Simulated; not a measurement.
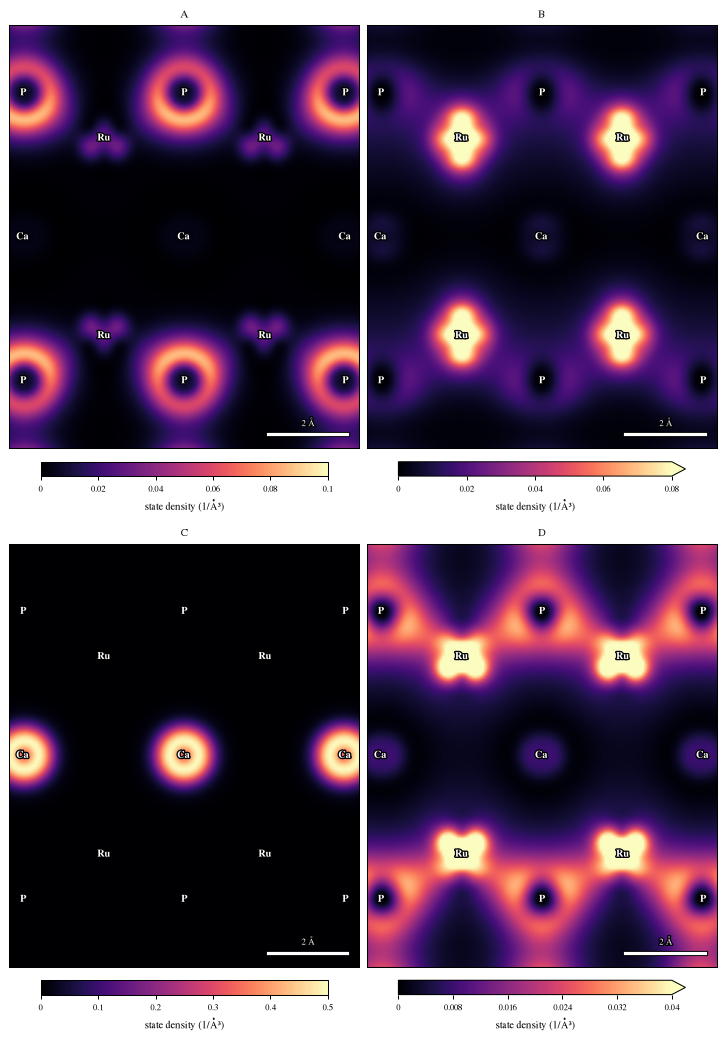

CaP$_{2}$Ru$_{2}$: densities of the states in four energy windows, on the (100) plane of the conventional cell.

Space group I4/mmm; the calculation finds a residual pressure of about −3 GPa at this fixed cell. The cell comes from a database of computed structures, not from a measurement.

Level of theory: DFT PBEsol, scalar-relativistic, plane waves, PAW.

In a PAW calculation such maps are meaningful between the atoms, not at the nuclei.

**Match the panels to the energy ranges (zero at the Fermi level): −21.80 to −21.63 eV, −13.1 to −10.5 eV, −7.0 to −4.6 eV and −4.6 to −2.3 eV.**

Panel A: −13.1 to −10.5 eV, a separate group of bands, mainly P 3s (65 %), Ru 4d (15 %) and Ru 5s (15 %).
Panel B: −4.6 to −2.3 eV, the middle third of the occupied valence band, mainly Ru 4d (65 %) and P 3p (30 %).
Panel C: −21.80 to −21.63 eV, a separate group of bands (semicore or deep states), mainly Ca 3p (over 95 %).
Panel D: −7.0 to −4.6 eV, the lower third of the occupied valence band, mainly P 3p (50 %) and Ru 4d (40 %).
The characters are Löwdin shares on a minimal set of atomic orbitals.

Run times: of two timed runs behind this (inputs of 5 atoms), the shorter took 17 s of wall time and the longer 50 s, on 2 threads of Arm Neoverse N1. Launch command: `dft run input.yaml --threads 2 --pin off --max-ram 4096MiB --backend cpu --events-out ev --progress --plain --runs-dir out`. The hosts were shared, and the program was a development build.
